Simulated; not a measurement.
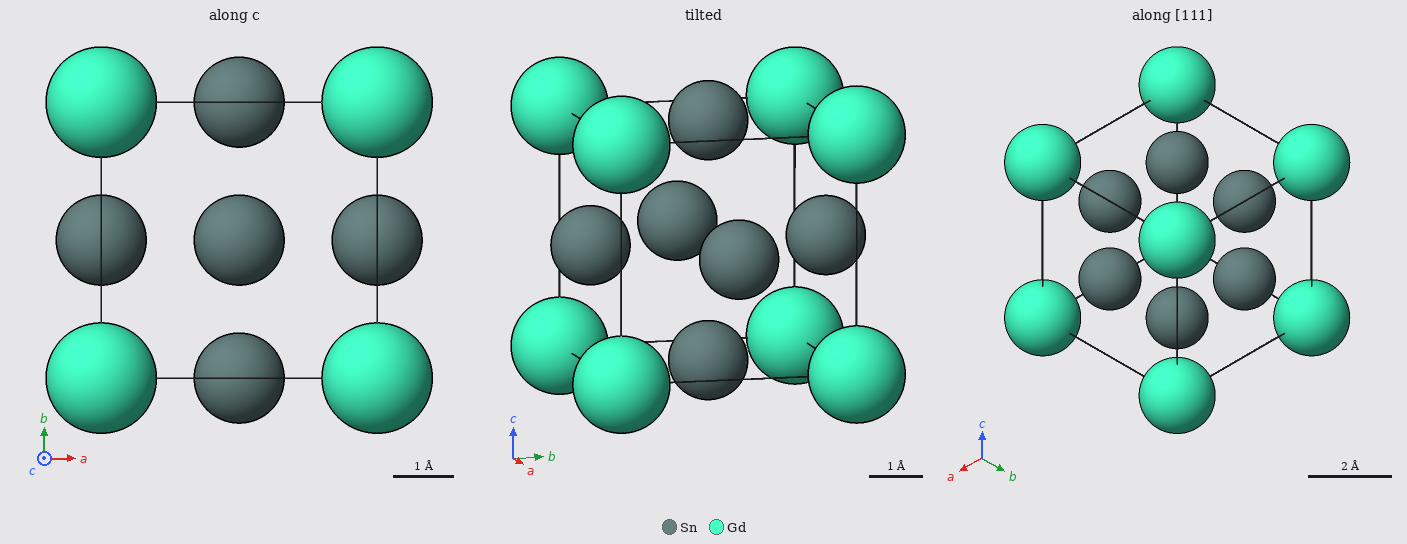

The figure gives a spheres-only picture of the atoms, viewed along the c axis, slightly off an axis and along [111]. The conventional unit cell is drawn as a box.

### Work out the formula from the picture.

GdSn$_{3}$. The cell holds 1 Gd, 3 Sn, counting shared atoms by their share.

### What lattice type does the structure have?

Primitive cubic.

### Identify the space group.

Pm-3m (No. 221), with Sn on 3c and Gd on 1a.

### Name the structure type.

Cu₃Au (L1₂) type.

Note that this is a structure as deposited in the Crystallography Open Database, scaled to 97.4 % of the listed volume, and that it hasn't been relaxed. A calculation with the program used it as input.

At this level of theory the cell isn't at rest (compressed, at 5 GPa), so its distances can differ from those at equilibrium, the more so the softer the solid.

Cost: the run behind this (8 atoms in its input) took 5.8 min of wall time on one thread (processor not recorded). The command was `dft run input.yaml --threads 1 --pin off --max-ram 2560MiB --backend cpu --events-out ev --progress --plain --runs-dir out`. The program was a development build.
